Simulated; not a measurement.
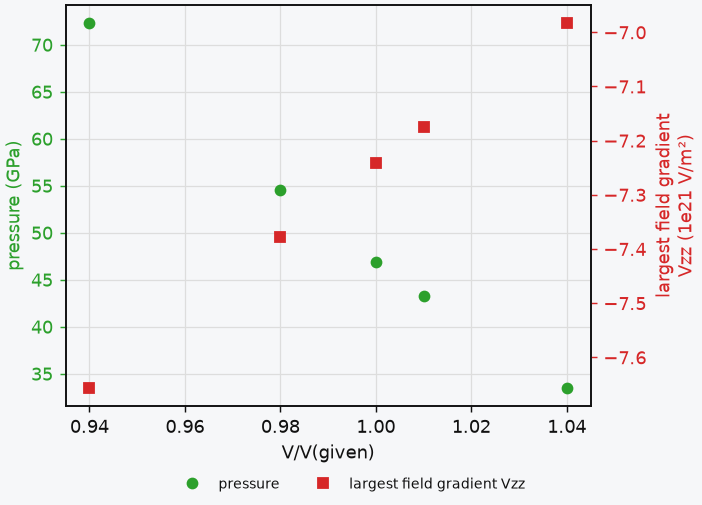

Plotted: pressure and largest field gradient Vzz against V/V(given) for AgB₂, space group P6/mmm (No. 191).

Cell as given: a = 3.000 Å, b = 3.000 Å, c = 3.240 Å, α = 90.00°, β = 90.00°, γ = 120.00°; 3 atoms.

Computed with an electronic-structure code: periodic Kohn-Sham DFT of a crystal at fixed atoms, scaled to the stated factor times the given cell; pressure positive in compression. Level: PBEsol.

```
       setting            value
        method  frozen-core PAW
    relativity           scalar
        k mesh         16×16×13
   occupations      Fermi–Dirac
smearing width          0.05 eV
   wave cutoff           420 eV
       PAW set           soft_2
```

V(given) is 8.42 Å³/atom.

Tabulate the plotted points.

```tsv
V/V(given)	pressure (GPa)	largest field gradient Vzz (1e21 V/m²)
0.94	72.3	-7.657
0.98	54.6	-7.378
1.00	46.9	-7.242
1.01	43.3	-7.175
1.04	33.5	-6.983
```

Keep in mind: PAW files made with PBE; field gradient without spin-orbit coupling on heavy atoms; no gap: field gradients move with the k mesh; the volumes run don't bracket the minimum of the energy, so any equilibrium value is extrapolated; the atomic fractions, and in a volume scan the shape, are frozen while scaling, which makes layered, chain and framework solids too stiff.

Run times: 5 timed runs behind this (inputs of 3 atoms) needed 6.2 to 30 s of wall time each (median 6.6 s), on one thread of Arm Neoverse V1. Launch command: `dft run input.yaml --threads 1 --pin off --max-ram 4096MiB --backend cpu --events-out ev --progress --plain --runs-dir out`. The hosts were shared, so the times are rough. The program was a development build.
